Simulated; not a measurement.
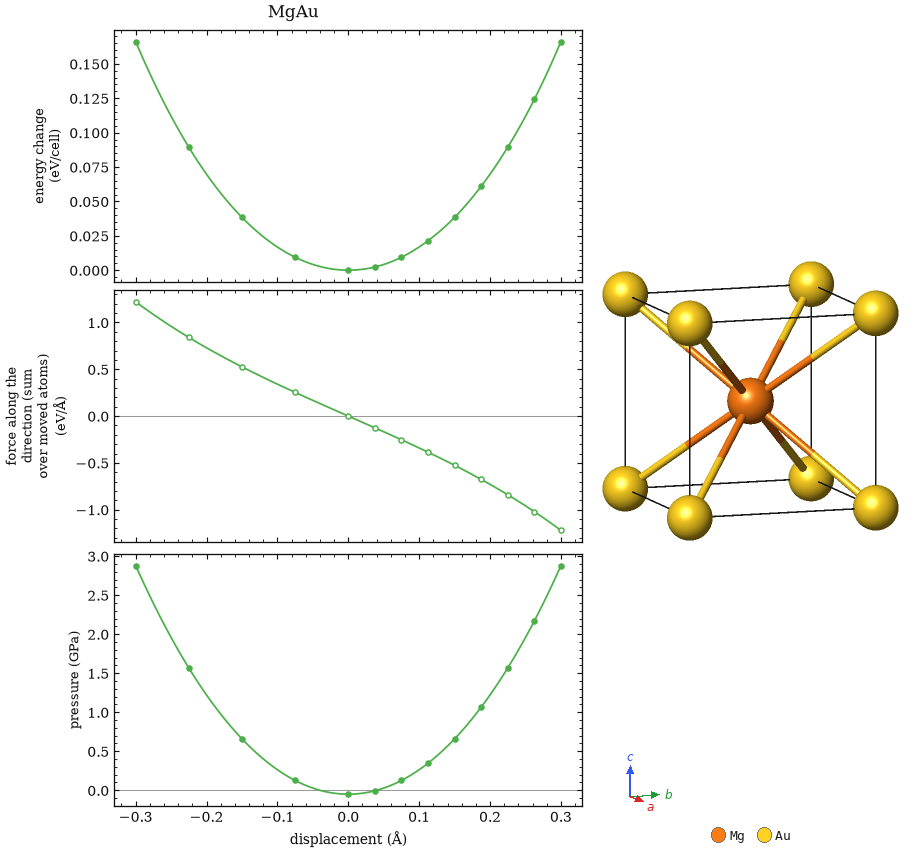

Computed with an electronic-structure code: all atoms of one element of a crystal moved along a line, all else fixed, by plane-wave density functional theory with PAW datasets, free energies less that of the undisturbed cell, pressure positive in compression; scalar-relativistic. Level: PBEsol, no spin polarisation.

- wave cutoff: 420 eV
- k mesh: 14×14×14
- occupations: Gaussian
- smearing width: 0.15 eV
- k shift: (0, 0, 0) (mesh steps)
- start: as given
- moved element: Mg
- direction: (−0.5774, −0.5774, −0.5774) (Cartesian unit vector)

Starting cell:
```
CELL_PARAMETERS angstrom
3.25900 0.00000 0.00000
0.00000 3.25900 0.00000
0.00000 0.00000 3.25900
ATOMIC_POSITIONS crystal
Mg 0.50000 0.50000 0.50000
Au 0.00000 0.00000 0.00000
```

**Figure.** Energy change, force along the direction (sum over moved atoms) and pressure against displacement for MgAu, space group Pm-3m (No. 221). The cell is drawn beside the plot.

The points at displacement −0.225, −0.075, 0.15 and 0.3 follow from computed ones by symmetry.

The energy rises on both sides of the starting structure, which is therefore the lowest of these points. The energy change is 0.1662 eV/cell at displacement −0.3000 Å and 0.1662 eV/cell at 0.3000 Å; the lowest computed point is at displacement 0.0000 Å (0.0000 eV/cell). The force along the direction (sum over moved atoms) falls from 1.22 eV/Å at displacement −0.3000 Å to −1.22 eV/Å at 0.3000 Å, and changes sign near 0.000 Å. The pressure goes from 2.878 GPa at displacement −0.3000 Å to 2.878 GPa at 0.3000 Å, not monotonically, with a low of −0.050 GPa at 0.0000 Å. The harmonic force constant k (E = k x²/2 near the start) is 3.33 eV/Å².

Limits of the calculation: reference crystal is not relaxed.

Time and hardware: 9 of the runs behind this (PBEsol single point; inputs of 2 atoms) took 4 to 19 s of wall time each (median 17 s), on one thread of Arm Neoverse V2. Launch command: `dft run input.yaml --threads 1 --pin off --max-ram 2560MiB --backend cpu --events-out ev --progress --plain --runs-dir out`. The hosts were shared, so the times are rough. The program was a development build.
